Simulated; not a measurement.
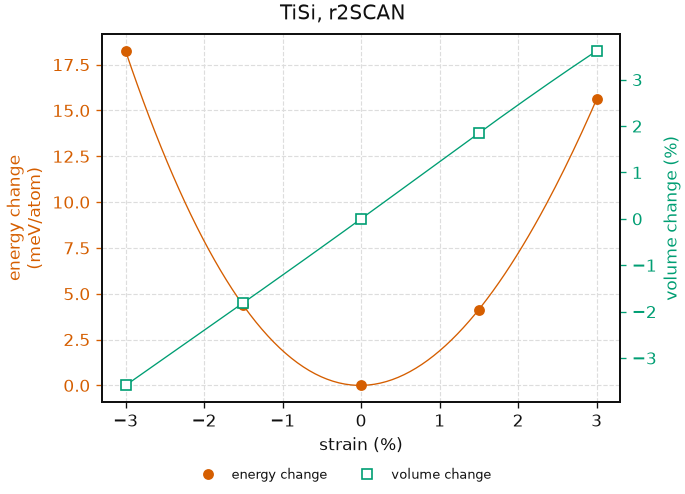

Figure. Energy change and volume change against strain for TiSi, space group Cmmm (No. 65).

The energy rises on both sides of the starting structure, which is therefore the lowest of these points. The energy change is 18.25 meV/atom at strain −3.0 % and 15.61 meV/atom at 3.0 %; the lowest computed point is at strain 0.0 % (0.00 meV/atom). The volume change rises from −3.59 % at strain −3.0 % to 3.62 % at 3.0 %. The solid is metallic at every point.

Computed with an electronic-structure code: energy, stress and cell of a relaxed crystal along a series of strains, atoms and what the cell freedom names relaxed within the symmetry; plane waves with PAW datasets, Γ-centred k mesh; energies extrapolated to zero smearing. Level: r2SCAN, no spin polarisation.

- wave cutoff: 500 eV
- k mesh: 14×12×14
- occupations: Gaussian
- smearing width: 0.1 eV
- strain kind: biaxial in the ab plane
- cell freedom: length and tilt of c free

Cell as given: a = 3.626 Å, b = 4.168 Å, c = 3.808 Å, α = 90.00°, β = 90.00°, γ = 90.00°; 4 atoms.

Note: given cell holds a small stress on this mesh.

Wall time of the runs with 4 atoms in the input: r2SCAN single point, 24 s; r2SCAN cell relaxation (4 runs), 70 to 79 s each. They ran on 2 threads of Intel Xeon Platinum 8488C (Sapphire Rapids). Each time covers all that its run computed. The hosts were shared, and the program was a development build.
